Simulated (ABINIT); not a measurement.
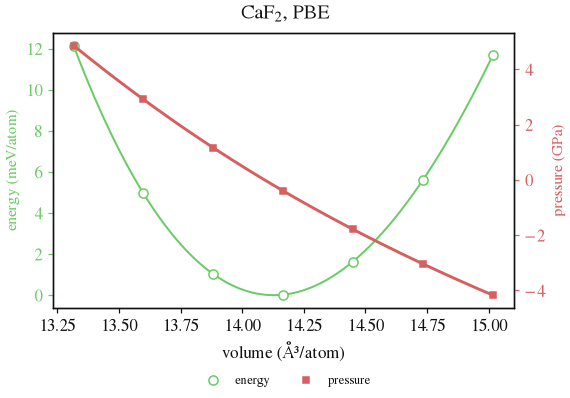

Computed with ABINIT 10.8.3: plane-wave DFT, no spin polarisation; energies at scaled volumes of the given cell, shape and fractions fixed, counted from the fit's minimum, third-order Birch-Murnaghan fit. Level: PBE.

k mesh 7×7×9; occupations Fermi–Dirac; smearing width 0.05 eV; potentials JTH PAW PBE v2.0; wave cutoff 625.9 eV; program settings ecut fine grid 1224.51 eV.

Cell as given: a = 3.750 Å, b = 3.750 Å, c = 3.023 Å, α = 90.00°, β = 90.00°, γ = 90.00°; 3 atoms.

Caption: Energy and pressure against volume for CaF₂, space group P4/mmm (No. 123).

A third-order Birch–Murnaghan fit gives V0 = 14.13 Å³/atom, B0 = 74.9 GPa and B′ = 4.5. The energy is 12.15 meV/atom at volume 13.32 Å³/atom and 11.68 meV/atom at 15.02 Å³/atom; the lowest computed point is at volume 14.17 Å³/atom (0.03 meV/atom), in a single well. The pressure falls from 4.86 GPa at volume 13.32 Å³/atom to −4.17 GPa at 15.02 Å³/atom, and changes sign near 14.09 Å³/atom.

Keep in mind: pressures at fixed basis lie under the slope of the energies; the atomic fractions, and in a volume scan the shape, are frozen while scaling, which makes layered, chain and framework solids too stiff.

The PBE equation of state behind this (3 atoms in its input) took 3.1 min of wall time on one thread of Intel Xeon Platinum 8488C (Sapphire Rapids). Launch command: `abinit run.abi > log 2>&1`. The host was shared with other jobs.
